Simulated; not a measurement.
System: Cu₂O, space group Pn-3m (No. 224).

Input file:
```
crystal:
  lattice:
    - [4.2226854921, 0.0, 0.0]
    - [0.0, 4.2226854921, 0.0]
    - [0.0, 0.0, 4.2226854921]
  atoms:
    - { symbol: Cu, position: [0.25, 0.25, 0.25] }
    - { symbol: Cu, position: [0.25, 0.75, 0.75] }
    - { symbol: Cu, position: [0.75, 0.75, 0.25] }
    - { symbol: Cu, position: [0.75, 0.25, 0.75] }
    - { symbol: O, position: [0.0, 0.0, 0.0] }
    - { symbol: O, position: [0.5, 0.5, 0.5] }
kpoints:
  mp_grid: { grid: [6, 6, 6] }
hamiltonian:
  xc: pbesol
scf:
  occupations: { method: fixed }
phonons:
  method: dfpt
  dielectric: true
  qpoints: [[0, 0, 0]]
  rigid_motions: translations
```

Run as:
```bash
dft run input.yaml --threads 4 --pin off --max-ram 7372MiB --backend cpu --events-out ev --progress --plain --runs-dir out
```

Calculation: perturbation theory at the zone centre of a relaxed insulator, optical modes (intensities summed over a level), dielectric tensors and Born charges, a negative frequency is imaginary, spin-unpolarised plane waves. Level: PBEsol.

- periodic directions: 3
- potentials: PAW
- wave cutoff: 420 eV
- k mesh: 6×6×6

What does the calculation give for the infrared spectrum of the zone-centre phonons?

The strongest infrared line is at 651.2 cm⁻¹, and no other reaches 6 % of it.

```tsv
frequency (cm⁻¹)	degeneracy	infrared ((debye/Å)²/amu)
68.1	3	0
84.0	2	0
146.2	3	0.703
358.9	1	0
532.1	3	0
651.2	3	27.6
```

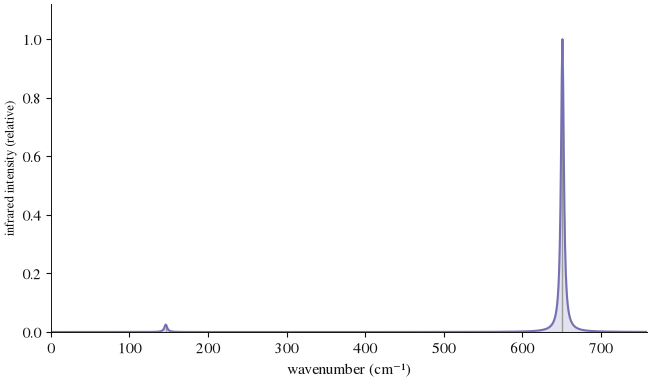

Lines are broadened by Lorentzians of 4.3 cm⁻¹ full width; the spectrum is scaled to its strongest line. These are zero-field (TO) frequencies; inactive modes don't show.

Limits of the calculation: response not fully shown to be converged on the k mesh.

Timing: the PBEsol phonon run behind this took 53 s of wall time on 4 threads of Arm Neoverse V2, with a peak memory of 1.4 GiB. The host was shared, and the program was a development build.
